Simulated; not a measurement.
**ScAl₂GaP₄: geometry relaxation**

- system: ScAl₂GaP₄ (defect cell, 8 atoms in the cell)
- method: DFT PBE, scalar-relativistic, plane waves, PAW, no spin polarisation

The structure derives from a Materials Project entry. It belongs to a series of runs on one base structure; here: Sc on a Ga site (a), charge +0, atoms relaxed at the host's cell. Figures and captions count atoms from 1; the log counts them from 0 in places.

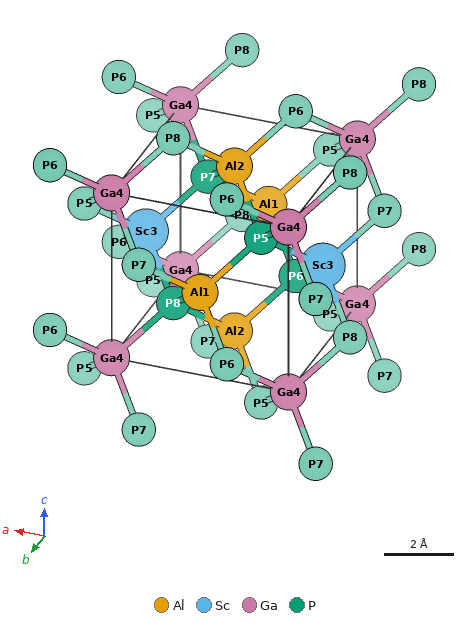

Fig. 1: The structure as given in the input (ball-and-stick view of the cell of the calculation, seen at an oblique angle; neighbours outside the cell are drawn fainter; atoms are numbered from 1 in the order of the input).

The input
```yaml
crystal:
  lattice:
    - [0.0, 0.0, 5.5019999343]
    - [-3.8960751429, -3.8960751429, 0.0]
    - [3.8960751429, -3.8960751429, 0.0]
  atoms:
    - { symbol: Al, position: [0.5, 0.0, 0.5] }
    - { symbol: Al, position: [0.5, 0.5, 0.0] }
    - { symbol: Sc, position: [0.0, 0.5, 0.5] }
    - { symbol: Ga, position: [0.0, 1.0, 0.0] }
    - { symbol: P, position: [0.2511565554, 0.75, 0.75] }
    - { symbol: P, position: [0.2511565554, 0.25, 0.25] }
    - { symbol: P, position: [0.7488434446, 0.25, 0.75] }
    - { symbol: P, position: [0.7488434446, 0.75, 0.25] }
  host:
    lattice:
      - [3.8960751429, 0.0, 0.0]
      - [0.0, 3.8960751429, 0.0]
      - [0.0, 0.0, 5.5019999343]
    atoms:
      - { symbol: Al, position: [0.5, 0.5, 0.5] }
      - { symbol: Ga, position: [0.0, 0.0, 0.0] }
      - { symbol: P, position: [0.0, 0.5, 0.2511565554] }
      - { symbol: P, position: [0.5, 0.0, 0.7488434446] }
basis:
  ecutwfc: 420
  xc_grid: 2
kpoints:
  mp_grid: { grid: [3, 3, 3], shift: [0.0, 0.0, 0.0] }
hamiltonian:
  xc: pbe
scf:
  occupations: { method: gaussian, width: 0.01 }
output:
  forces: true
  stress: false
  eigenvalues: true
  charged_corrections:
    defect_position: [0.0, 0.5, 0.5]
    epsilon: [[11.5754, 0.0, 0.0], [0.0, 11.5754, 0.0], [0.0, 0.0, 11.6347]]
  write_density: true
  write_potential: true
  elf: true
  volumetric_format: npy
relax:
  adjacent_minimum: "off"
  f_tol: 0.025
  max_steps: 45
```

Machine: 4 threads of Arm Neoverse V2, 24 GiB of memory available, shared host.

Command:
```bash
dft run input.yaml --threads 4 --pin off --max-ram 8192MiB --backend cpu --events-out ev --progress --plain --runs-dir out
```

What the program printed
```
Engine: dft, aarch64-unknown-linux-gnu
Pseudopotentials: kind: paw
Pseudopotential: Al, paw, valence charge 3, recommended cutoff 420 eV (normal), Al.paw
Pseudopotential: Sc, paw, valence charge 11, recommended cutoff 420 eV (normal), Sc.paw
Pseudopotential: Ga, paw, valence charge 13, recommended cutoff 420 eV (normal), Ga.paw
Pseudopotential: P, paw, valence charge 5, recommended cutoff 420 eV (normal), P.paw
Functional definition: PBE
  parameter kappa = 0.804
  parameter beta = 0.06672455060314922
  exchange = pbe_x(kappa = kappa, mu = beta*pi^2/3)
  correlation = pbe_c(beta = beta)
Crystal: 8 atoms, lattice volume = 167.034 Å³
Basis set: ecut = 420 eV, 3239 PW (Γ), exchange–correlation on 80×80×80 points (8 copies of the dense FFT grid, shifted against one another)
Bands: 33, of which v1, the nominal top of the filled ones, is band 25 counted from 1 (24 counted from 0)
Symmetry: 8 space group operations
Space group: P-42m (ITA 111), of the structure as read, at distance tolerance 5.5e-5 Å
k-points: 6 of 27 (time reversal used)
Non-local potential: Al, projectors of the file, l = 0: 2, l = 1: 2, l = 2: 1
Non-local potential: Sc, projectors of the file, l = 0: 3, l = 1: 2, l = 2: 3, l = 3: 1
Non-local potential: Ga, projectors of the file, l = 0: 2, l = 1: 2, l = 2: 3, l = 3: 1
Non-local potential: P, projectors of the file, l = 0: 2, l = 1: 2, l = 2: 2
PAW form: soft (Blöchl's): semilocal exchange-correlation on the pseudo side does not see the compensation charge
PAW one-centre angular grid: Al, 110 points (default); XC on 64 Gauss nodes
PAW one-centre angular grid: Sc, 590 points (default); XC on 64 Gauss nodes
PAW one-centre angular grid: Ga, 590 points (default); XC on 64 Gauss nodes
PAW one-centre angular grid: P, 110 points (default); XC on 64 Gauss nodes
Initial density: superposition of atomic densities (neutral atoms: chi_scale 0, normalization atom), corrected by the library's trained network
Initial wavefunctions: pseudopotential atomic-orbital guess
Functional: x = pbe(κ = 0.804, μ = 0.2195149727645171), c = pbe(β = 0.06672455060314922)
SCF iter   1: F=—  HF=-10020.894663 eV  |F-HF|=—  |Δ(HF+E_count)|=         —  Δρ=2.16e-3  dr2=1.59e-2  ethr=1.77e-3  ⟨swp⟩=8.8  Hψ=1100  notcnv=0
preconditioner: auto → Resta (q_TF=auto, 2.231 Å⁻¹)  ε∞=4.6  [insulator: Δε(μ)=1.349 eV  Ē_g=9.866 eV  σ=0.010 eV  W_gap=1.00  n_scr=26 (ndim 8)  ℏωp=18.6 eV  f_vac=0.000  D(μ)=0.00/eV (n_scr^D=0)  ε∞_Penn≈4.6]
SCF iter   2: F=—  HF=-10020.890804 eV  |F-HF|=—  |Δ(HF+E_count)|=   3.86e-3  Δρ=1.25e-3  dr2=5.67e-3  ethr=3.18e-5  ⟨swp⟩=2.8  Hψ=362  notcnv=0  defer=12
SCF iter   3: F=—  HF=-10020.890028 eV  |F-HF|=—  |Δ(HF+E_count)|=   7.76e-4  Δρ=2.93e-4  dr2=3.16e-4  ethr=1.13e-5  ⟨swp⟩=2.8  Hψ=309  notcnv=0  defer=12
SCF iter   4: F=—  HF=-10020.889987 eV  |F-HF|=—  |Δ(HF+E_count)|=   4.05e-5  Δρ=9.55e-5  dr2=1.64e-5  ethr=6.31e-7  ⟨swp⟩=2.0  Hψ=272  notcnv=0  defer=12
iter 5 did not close the SCF: its close was put off for the readings that it lacked (scf_convergence_deferred on its scf_iter line)
SCF iter   5: F=-10020.889996 eV  HF=-10020.889995 eV  |F-HF|=7.21e-7  |Δ(HF+E_count)|=   8.32e-6  Δρ=2.05e-5  dr2=1.01e-6  ethr=3.28e-8  ⟨swp⟩=2.0  Hψ=277  notcnv=0  defer=12
SCF iter   6: F=-10020.889996 eV  HF=-10020.889996 eV  |F-HF|=2.14e-7  |Δ(HF+E_count)|=   1.00e-6  Δρ=1.01e-5  dr2=2.85e-7  ethr=2.01e-9  ⟨swp⟩=16.0  Hψ=1692  notcnv=0
SCF 1 converged in 6 iterations: F = -10020.889996 eV  dr2 = 2.85e-7
  greatest PAW one-centre occupation: 0.998 electrons in one spin orbital (limit 2), on the Sc atom at site 2 (counted from 0), in its partial waves of l = 0
relax step   1: F+E_penalty+E_count = -10020.88999608 eV  Δ(F+E_penalty+E_count) = +0.000e0 eV  max|allowed force component| = 1.279e0 eV/Å  Δτ_max = 0.0000 Å  (6 SCF iters, dr2 threshold 1.56e-5 eV, accepted)
Initial density: handed on by an earlier stage of this run
Initial wavefunctions: those handed on with the density
iter 1 solved again at ethr=7.58e-4 eV; its pass at ethr=3.10e-3 eV (dr2=3.79e-1 eV) is discarded
SCF iter   1: F=—  HF=-10021.258710 eV  |F-HF|=—  |Δ(HF+E_count)|=         —  Δρ=8.84e-3  dr2=3.95e-1  ethr=7.58e-4  ⟨swp⟩=1.0  Hψ=808  notcnv=0  defer=10
preconditioner: auto → Resta (q_TF=auto, 2.231 Å⁻¹)  ε∞=4.5  [insulator: Δε(μ)=1.441 eV  Ē_g=9.925 eV  σ=0.010 eV  W_gap=1.00  n_scr=26 (ndim 8)  ℏωp=18.6 eV  f_vac=0.000  D(μ)=0.00/eV (n_scr^D=0)  ε∞_Penn≈4.5]
SCF iter   2: F=—  HF=-10021.186807 eV  |F-HF|=—  |Δ(HF+E_count)|=   7.19e-2  Δρ=3.28e-3  dr2=1.33e-2  ethr=7.58e-4  ⟨swp⟩=3.3  Hψ=318  notcnv=0  defer=10
SCF iter   3: F=—  HF=-10021.183101 eV  |F-HF|=—  |Δ(HF+E_count)|=   3.71e-3  Δρ=1.58e-3  dr2=3.16e-3  ethr=2.65e-5  ⟨swp⟩=3.0  Hψ=425  notcnv=0  defer=10
SCF iter   4: F=—  HF=-10021.182617 eV  |F-HF|=—  |Δ(HF+E_count)|=   4.84e-4  Δρ=3.13e-4  dr2=1.41e-4  ethr=6.31e-6  ⟨swp⟩=2.0  Hψ=370  notcnv=0  defer=10
SCF iter   5: F=—  HF=-10021.182616 eV  |F-HF|=—  |Δ(HF+E_count)|=   5.03e-7  Δρ=1.01e-4  dr2=1.25e-5  ethr=2.82e-7  ⟨swp⟩=2.0  Hψ=360  notcnv=0  defer=10
SCF iter   6: F=-10021.182609 eV  HF=-10021.182608 eV  |F-HF|=1.40e-6  |Δ(HF+E_count)|=   8.43e-6  Δρ=3.20e-5  dr2=1.61e-6  ethr=2.50e-8  ⟨swp⟩=19.5  Hψ=2026  notcnv=0
SCF 2 converged in 6 iterations: F = -10021.182609 eV  dr2 = 1.61e-6
relax step   2: F+E_penalty+E_count = -10021.18260931 eV  Δ(F+E_penalty+E_count) = -2.926e-1 eV  max|allowed force component| = 8.741e-2 eV/Å  Δτ_max = 0.1032 Å  (6 SCF iters, dr2 threshold 1.00e-4 eV, accepted)
SCF iter   1: F=—  HF=-10021.184378 eV  |F-HF|=—  |Δ(HF+E_count)|=         —  Δρ=6.02e-4  dr2=1.82e-3  ethr=4.07e-5  ⟨swp⟩=3.8  Hψ=431  notcnv=0  defer=12
preconditioner: auto → Resta (q_TF=auto, 2.231 Å⁻¹)  ε∞=4.6  [insulator: Δε(μ)=1.374 eV  Ē_g=9.750 eV  σ=0.010 eV  W_gap=1.00  n_scr=26 (ndim 8)  ℏωp=18.6 eV  f_vac=0.000  D(μ)=0.00/eV (n_scr^D=0)  ε∞_Penn≈4.6]
SCF iter   2: F=—  HF=-10021.184142 eV  |F-HF|=—  |Δ(HF+E_count)|=   2.35e-4  Δρ=2.82e-4  dr2=3.68e-4  ethr=3.63e-6  ⟨swp⟩=1.5  Hψ=258  notcnv=0  defer=12
SCF iter   3: F=—  HF=-10021.184078 eV  |F-HF|=—  |Δ(HF+E_count)|=   6.45e-5  Δρ=3.92e-5  dr2=2.54e-6  ethr=7.35e-7  ⟨swp⟩=2.0  Hψ=263  notcnv=0  defer=12
SCF iter   4: F=—  HF=-10021.184087 eV  |F-HF|=—  |Δ(HF+E_count)|=   9.24e-6  Δρ=2.44e-5  dr2=1.10e-6  ethr=5.09e-9  ⟨swp⟩=3.0  Hψ=362  notcnv=0  defer=12
SCF iter   5: F=—  HF=-10021.184086 eV  |F-HF|=—  |Δ(HF+E_count)|=   6.97e-7  Δρ=6.93e-6  dr2=1.98e-7  ethr=2.20e-9  ⟨swp⟩=2.0  Hψ=258  notcnv=0  defer=12
SCF iter   6: F=-10021.184086 eV  HF=-10021.184086 eV  |F-HF|=4.07e-8  |Δ(HF+E_count)|=   2.56e-9  Δρ=3.02e-6  dr2=5.11e-8  ethr=2.00e-10  ⟨swp⟩=15.7  Hψ=1416  notcnv=0
SCF 3 converged in 6 iterations: F = -10021.184086 eV  dr2 = 5.11e-8
relax step   3: F+E_penalty+E_count = -10021.18408621 eV  Δ(F+E_penalty+E_count) = -1.477e-3 eV  max|allowed force component| = 3.954e-3 eV/Å  Δτ_max = 0.0074 Å  (6 SCF iters, accepted)
```

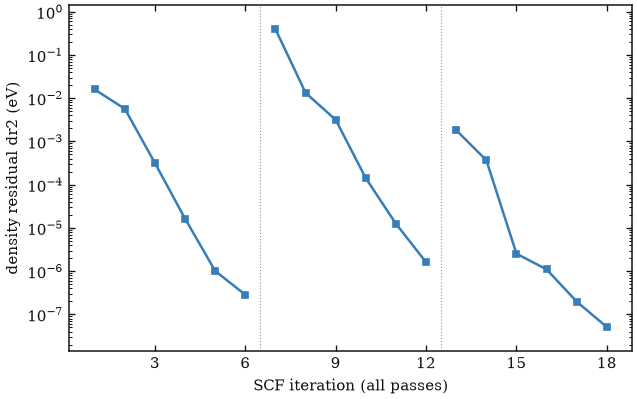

Fig. 2: Convergence of the self-consistent field: density residual dr2 against the SCF iteration. The dotted lines part the SCF passes of the relaxation: geometry steps, rejected trials and re-solves on a re-selected basis. The passes take 6, 6 and 6 iterations.

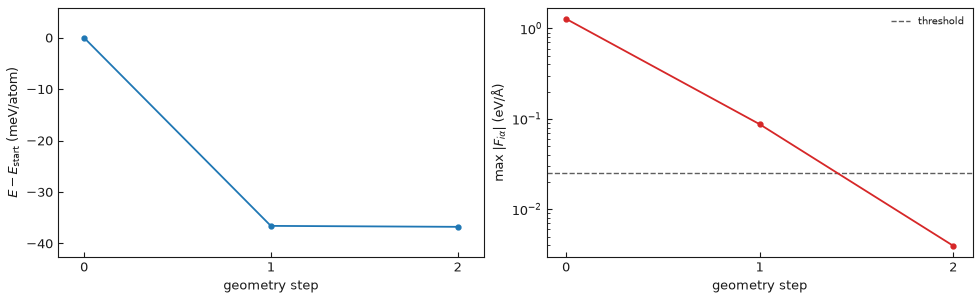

Fig. 3: Progress of the relaxation, step by step (the first geometry is step 0 here and step 1 in the log).

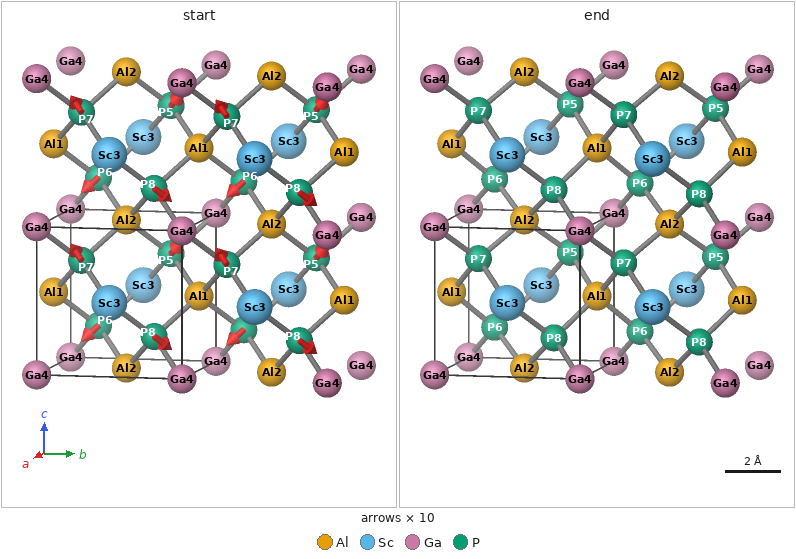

Fig. 4: Before (left) and after (right) the relaxation, at one scale (ball-and-stick view of the cell of the calculation, repeated 1 × 2 × 2, seen slightly off an axis). The red arrows give the displacements, magnified 10 times. The largest moves, 0.096 Å, are those of P5, P6, P7 and P8. Al and Ga and Sc stay in place. The lattice vectors keep their values. Distances before and after: Sc3–P5 2.388 → 2.484 Å, Al1–P5 2.381 → 2.351 Å, Ga4–P5 2.388 → 2.359 Å. Among the angles that change: P5–Ga4–P6 109.3° → 104.9°, P5–Al2–P8 109.3° → 104.9°, P5–Al2–P6 109.8° → 112.1°. Over 2 geometry steps the energy falls by 36.8 meV per atom. The largest force component goes from 1.3 to 0.004 eV/Å. (Atoms are counted from 1 in the order of the input.)

```
SCF converged after 6 iterations
Free energy (F): -10021.184086 eV
Harris-Foulkes:  -10021.184086 eV  (|F-HF|=4.07e-8)
Internal energy: -10021.184086 eV  (E = F + TS)
E sigma→0 (E₀):  -10021.184086 eV
Fermi energy:    6.305528 eV
--- Per-component energies (eV) ---
  E_band       = -240.365681
  E_kinetic    = 710.823179
  E_local      = -3868.839116  (includes V_loc(G=0)·N_el)
  E_nonlocal   = 666.352390
  E_hartree    = 1654.764713
  E_xc         = -501.963507
  E_vxc        = -491.969642  (∫ρ·V_xc dr)
  E_paw        = -6157.849067  (= ΣΔE_a)
  E_vpaw       = -566.265417  (= ΣTr[D̂ρ^β])
  E_aug_tail   = -0.000094  (compensation charges beyond the density's cutoff)
  E_ewald      = -2524.472585
  E_smearing   = -0.000000  (= −TS)
  E_closure    = 0.000000  (closes the sum)
  Σ components = -10021.184086   (vs F -10021.184086, Δ=0.00e0)
--- Forces (eV/Å), atoms counted from 1 ---
  atom   1  Al     0.00000000     0.00000000     0.00000000
  atom   2  Al     0.00000000    -0.00000000     0.00000000
  atom   3  Sc     0.00000000     0.00000000     0.00000000
  atom   4  Ga     0.00000000     0.00000000    -0.00000000
  atom   5  P      0.00000000    -0.00385889     0.00395382
  atom   6  P      0.00000000     0.00385889     0.00395382
  atom   7  P      0.00385889    -0.00000000    -0.00395382
  atom   8  P     -0.00385889     0.00000000    -0.00395382
  max |Σ_I F_I| component: 3.99e-17 eV/Å
--- Band table (eV; the first three rows and the last of 6) ---
  k-point 0: bands = ["-42.6603", "-21.3431", "-21.3415", "-21.3415", "-8.2704", "-8.2662", "-8.2662", "-8.1902", "-8.1627", "-5.4090", "-3.0038", "-3.0038", "-3.0033", "-0.1700", "0.5362", "2.7749", "3.7652", "3.7652", "3.7935", "4.3174", "4.3821", "4.3821", "5.5356", "5.5356", "5.6163", "6.9947", "7.4877", "7.5181", "7.6732", "7.6732", "8.4708", "10.5787", "10.9630"]
  k-point 1: bands = ["-42.6603", "-21.3430", "-21.3419", "-21.3414", "-8.2705", "-8.2675", "-8.2674", "-8.1893", "-8.1624", "-5.0469", "-3.7984", "-2.9843", "-2.9698", "0.1603", "1.4336", "2.9193", "3.0166", "3.4070", "3.4475", "3.5130", "4.3129", "4.3464", "4.7484", "5.5017", "5.5583", "7.8023", "8.1179", "8.4926", "8.5253", "8.6672", "9.4369", "9.8119", "10.7205"]
  k-point 2: bands = ["-42.6603", "-21.3430", "-21.3419", "-21.3418", "-8.2717", "-8.2684", "-8.2681", "-8.1884", "-8.1622", "-4.7168", "-3.6418", "-3.5910", "-3.1118", "0.6756", "1.4367", "2.1391", "2.7521", "3.2089", "3.5650", "3.7414", "4.1733", "4.7181", "4.9365", "5.2743", "5.6135", "7.9807", "8.2990", "8.5723", "9.1526", "9.2413", "9.6267", "10.4358", "10.5272"]
  k-point 5: bands = ["-42.6603", "-21.3434", "-21.3418", "-21.3418", "-8.2724", "-8.2701", "-8.2700", "-8.1883", "-8.1606", "-4.3997", "-3.7221", "-3.5738", "-3.3178", "0.4019", "0.9089", "1.3765", "2.6813", "3.7687", "3.8392", "4.7092", "4.7654", "4.7771", "4.9935", "5.4891", "5.5417", "8.0361", "8.3003", "8.3745", "9.0761", "9.2450", "9.3349", "10.4224", "10.5052"]
--- Relaxed structure (3 steps of the walk, 3 accepted, 0 SCFs on fresh bases) ---
  F+E_penalty+E_count = -10021.18408621 eV   max|allowed force component| = 3.954e-3 eV/Å
  atoms:
    - { symbol: Al, position: [0.49999999999999994, 0.0, 0.5] }
    - { symbol: Al, position: [0.49999999999999994, 0.5, 0.0] }
    - { symbol: Sc, position: [3.1528962135429573e-19, 0.5, 0.5] }
    - { symbol: Ga, position: [3.1528962135429515e-19, 1.0, 0.0] }
    - { symbol: P, position: [0.261316100540684, 0.7599814250731952, 0.7599814250731952] }
    - { symbol: P, position: [0.261316100540684, 0.2400185749268048, 0.2400185749268048] }
    - { symbol: P, position: [0.7386838994593158, 0.24001857492680478, 0.7599814250731952] }
    - { symbol: P, position: [0.7386838994593158, 0.7599814250731952, 0.24001857492680478] }
```

Trajectory as extended XYZ (Å, eV, eV/Å), 3 frames, from step=1 to step=3
```
8
Lattice="0.0000 0.0000 5.5020 -3.8961 -3.8961 0.0000 3.8961 -3.8961 0.0000" Properties=species:S:1:pos:R:3:forces:R:3 step=1 energy=-10020.89000
Al    1.9480   -1.9480    2.7510    0.0000   0.0000   0.0000
Al   -1.9480   -1.9480    2.7510    0.0000   0.0000   0.0000
Sc    0.0000   -3.8961    0.0000    0.0000   0.0000   0.0000
Ga   -3.8961   -3.8961    0.0000    0.0000   0.0000   0.0000
P     0.0000   -5.8441    1.3819    0.0000  -1.2786   0.9244
P     0.0000   -1.9480    1.3819    0.0000   1.2786   0.9244
P     1.9480   -3.8961    4.1201    1.2786   0.0000  -0.9244
P    -1.9480   -3.8961    4.1201   -1.2786   0.0000  -0.9244
8
Lattice="0.0000 0.0000 5.5020 -3.8961 -3.8961 0.0000 3.8961 -3.8961 0.0000" Properties=species:S:1:pos:R:3:forces:R:3 step=2 energy=-10021.18261
Al    1.9480   -1.9480    2.7510    0.0000   0.0000   0.0000
Al   -1.9480   -1.9480    2.7510    0.0000   0.0000   0.0000
Sc    0.0000   -3.8961    0.0000    0.0000   0.0000   0.0000
Ga   -3.8961   -3.8961    0.0000    0.0000   0.0000   0.0000
P     0.0000   -5.9281    1.4419    0.0000   0.0874  -0.0575
P     0.0000   -1.8641    1.4419    0.0000  -0.0874  -0.0575
P     2.0320   -3.8961    4.0601   -0.0874   0.0000   0.0575
P    -2.0320   -3.8961    4.0601    0.0874   0.0000   0.0575
8
Lattice="0.0000 0.0000 5.5020 -3.8961 -3.8961 0.0000 3.8961 -3.8961 0.0000" Properties=species:S:1:pos:R:3:forces:R:3 step=3 energy=-10021.18409
Al    1.9480   -1.9480    2.7510    0.0000   0.0000   0.0000
Al   -1.9480   -1.9480    2.7510    0.0000   0.0000   0.0000
Sc    0.0000   -3.8961    0.0000    0.0000   0.0000   0.0000
Ga   -3.8961   -3.8961    0.0000    0.0000   0.0000   0.0000
P     0.0000   -5.9219    1.4378    0.0000  -0.0039   0.0040
P     0.0000   -1.8703    1.4378    0.0000   0.0039   0.0040
P     2.0258   -3.8961    4.0642    0.0039   0.0000  -0.0040
P    -2.0258   -3.8961    4.0642   -0.0039   0.0000  -0.0040
```

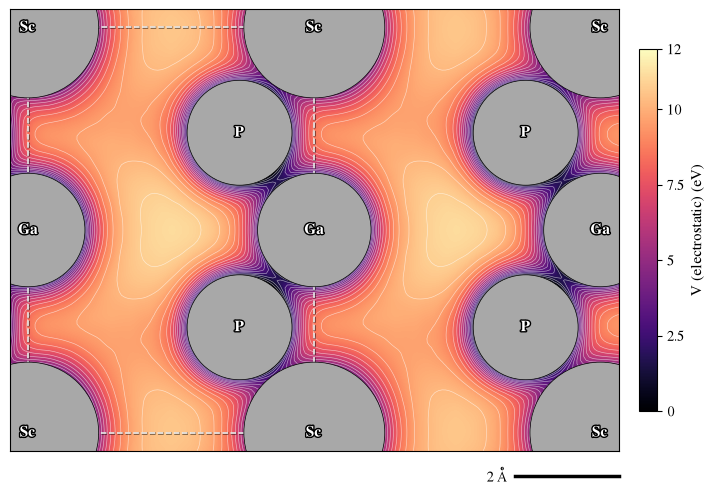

Fig. 5: Electrostatic potential energy of an electron on the (011) plane of the calculation cell. Grey discs, where drawn, cover atomic cores. The section cuts through Sc, Ga and P sites. Outside the cores the potential energy rises away from the atoms and is highest about 2.3 Å from the nearest atoms; outside the discs it spans about 11 eV, and its zero is arbitrary. In a PAW calculation such maps are meaningful between the atoms, not at the nuclei.

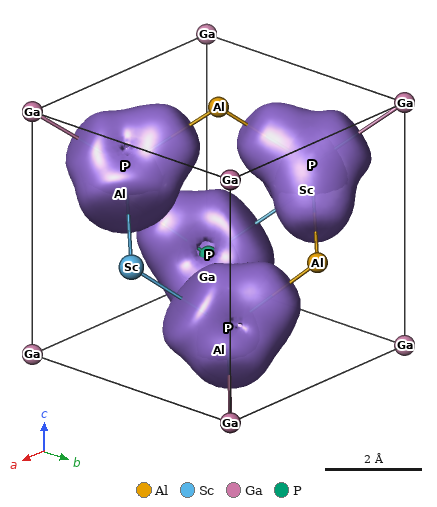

Fig. 6: Isosurface of the electron localisation function at 0.7 (purple), seen at an oblique angle. Core shells and regions of very low density are left out. Sticks mark near contacts. The outline is the calculation cell. Values along some short contacts: Ga–P (2.36 Å): the ELF is about 0.75 at the midpoint.

Summary

```json
{"quantity": "outcome", "value": "converged"}
{"quantity": "electrons treated", "value": "50"}
{"quantity": "free energy", "value": "−10021.1841 eV"}
{"quantity": "Fermi energy", "value": "6.306 eV"}
{"quantity": "gap on the k-point mesh", "value": "1.38 eV"}
{"quantity": "final volume", "value": "167.03 Å³"}
{"quantity": "largest force (length of the vector) at the end", "value": "0.006 eV/Å"}
{"quantity": "wall time", "value": "3.5 s (CPU time 12 s)"}
{"quantity": "peak memory", "value": "0.48 GiB"}
```
